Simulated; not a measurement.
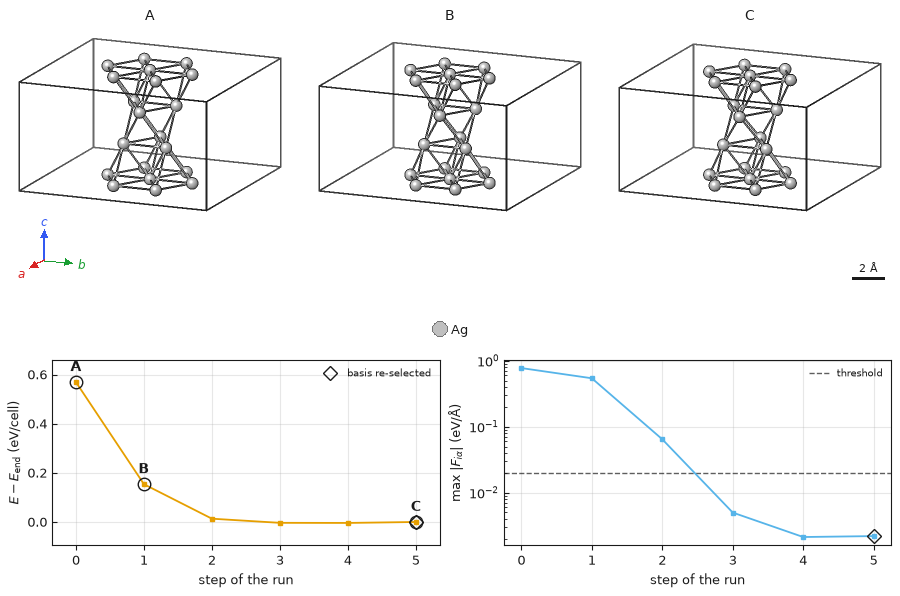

Frames of a relaxation of a wire of composition Ag, marked on the history of the run. A ball-and-stick model of the cell of the calculation, with the vacuum cut short, seen slightly off an axis.

Case: wire along [1 1 1], 13 atoms a period.

Computed with DFT PBEsol, scalar-relativistic, plane waves, PAW.

Input file:
```yaml
crystal:
  lattice:
    - [14.0, 0.0, 0.0]
    - [0.0, 15.0, 0.0]
    - [0.0, 0.0, 7.0224462601]
  atoms:
    - { symbol: Ag, position: [0.5, 0.5, 0.0] }
    - { symbol: Ag, position: [0.5, 0.3088732213, 0.0] }
    - { symbol: Ag, position: [0.5, 0.6911267787, 0.0] }
    - { symbol: Ag, position: [0.3817709674, 0.5, 0.3333333333] }
    - { symbol: Ag, position: [0.6182290326, 0.5, 0.6666666667] }
    - { symbol: Ag, position: [0.322656451, 0.4044366106, 0.0] }
    - { symbol: Ag, position: [0.677343549, 0.5955633894, 0.0] }
    - { symbol: Ag, position: [0.5591145163, 0.4044366106, 0.3333333333] }
    - { symbol: Ag, position: [0.4408854837, 0.5955633894, 0.6666666667] }
    - { symbol: Ag, position: [0.322656451, 0.5955633894, 0.0] }
    - { symbol: Ag, position: [0.677343549, 0.4044366106, 0.0] }
    - { symbol: Ag, position: [0.5591145163, 0.5955633894, 0.3333333333] }
    - { symbol: Ag, position: [0.4408854837, 0.4044366106, 0.6666666667] }
basis:
  ecutwfc: 420
kpoints:
  mp_grid: { grid: [1, 1, 8] }
hamiltonian:
  xc: pbesol
scf:
  occupations: { method: gaussian, width: 0.05 }
output:
  forces: true
  stress: true
  eigenvalues: true
  populations: true
  write_density: true
  write_potential: true
  elf: true
  volumetric_format: npy
relax:
  adjacent_minimum: "off"
  f_tol: 0.02
  max_steps: 45
  cell: { fix: [a, b, alpha, beta, gamma], stress_tol: 0.03 }
```

Command:
```bash
dft run input.yaml --threads 4 --pin off --max-ram 11264MiB --backend cpu --events-out ev --progress --plain --runs-dir out
```

### Describe the path.

The largest moves, 0.11 Å, are those of Ag2, Ag3, Ag6, Ag7, Ag10 and Ag11. Along the periodic axis the drawn cell goes c 7.022 → 6.664 Å (−5.1 %). Among the contacts that change: Ag4–Ag13 2.867 → 2.722 Å, Ag2–Ag13 2.867 → 2.744 Å, Ag1–Ag10 2.867 → 2.761 Å, Ag1–Ag12 2.867 → 2.818 Å. Bond angles that change, for instance: Ag5–Ag7–Ag12 120.0° → 123.2°. Over 4 accepted moves (5 points after the start) the energy falls by 0.569 eV per cell of the calculation. The largest force component goes from 0.77 to 0.0022 eV/Å. At 1 point the geometry stayed and the basis and grid were re-selected for the new cell (energy shift of 3.9 meV per cell of the calculation at most each time). Energy changes below include the shifts from bases selected anew. From step 0 to 1: Ag atoms move most (0.19 Å), energy −0.415 eV per cell of the calculation. From step 1 to 5: Ag atoms move most (0.08 Å), energy −0.154 eV per cell of the calculation.

The PBEsol cell relaxation behind this (13 atoms in its input) needed 2.3 min of wall time on 4 threads of Intel Xeon Platinum 8259CL (Skylake/Cascade Lake), with a peak memory of 3.8 GiB. The host was shared, and the program was a development build.
